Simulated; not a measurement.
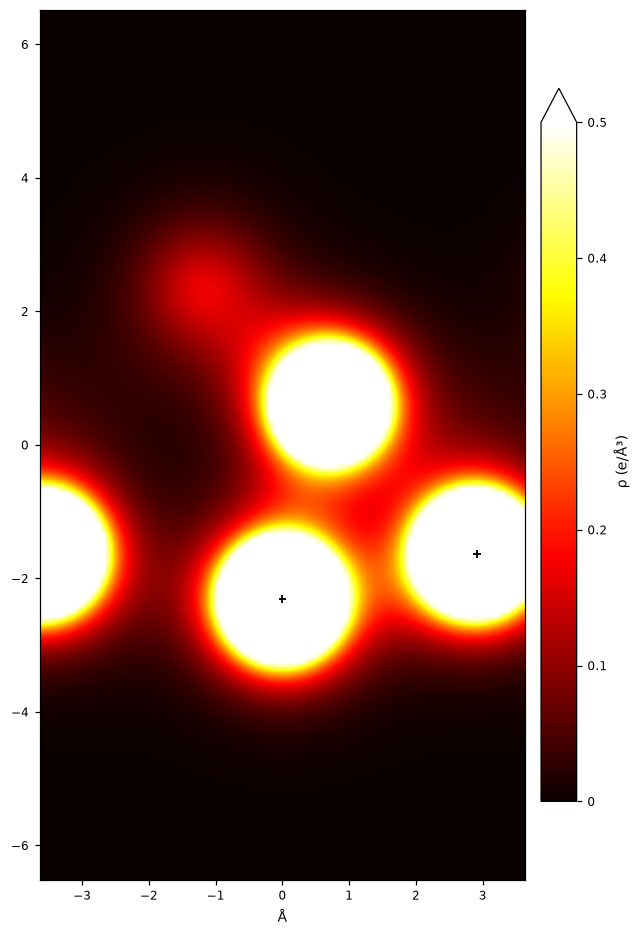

The valence pseudo-density on a plane through atoms (crosses mark nuclei in the plane).

The calculation used DFT PBE+D3(BJ), scalar-relativistic, plane waves, PAW.

Candidates:
A. Nb$_{4}$Te$_{8}$H, a = 7.22 Å, b = 7.22 Å, c = 6.79 Å, α = 90.00°, β = 90.00°, γ = 120.00°. Space group P-3m1; a cell that goes back to a database of computed crystals (as listed there, or changed since), not necessarily the ambient phase; computed without spin polarisation.
B. Sn (slab), a = 9.30 Å, b = 6.57 Å, c = 25.54 Å, α = 90.00°, β = 90.00°, γ = 90.00°. Not relaxed (largest force 0.9 eV/Å).
C. ZnS, a = 3.79 Å, b = 3.79 Å, c = 6.24 Å, α = 90.00°, β = 90.00°, γ = 120.00°. Space group P6₃mc.

Question: Which candidate gave the map?

Answer: Candidate B: Sn on the (100) plane of the calculation cell, a cut from vacuum to vacuum, which holds Sn. Sn–Sn (2.99 Å): ρ is about 0.26 e/Å³ halfway.

Timing: 3 timed runs behind this (inputs of 4 to 13 atoms) needed 12 s to 3.6 min of wall time each, on 2 to 4 threads of various Arm Neoverse and Intel Xeon processors. The hosts were shared, so the times are rough. The program was a development build.
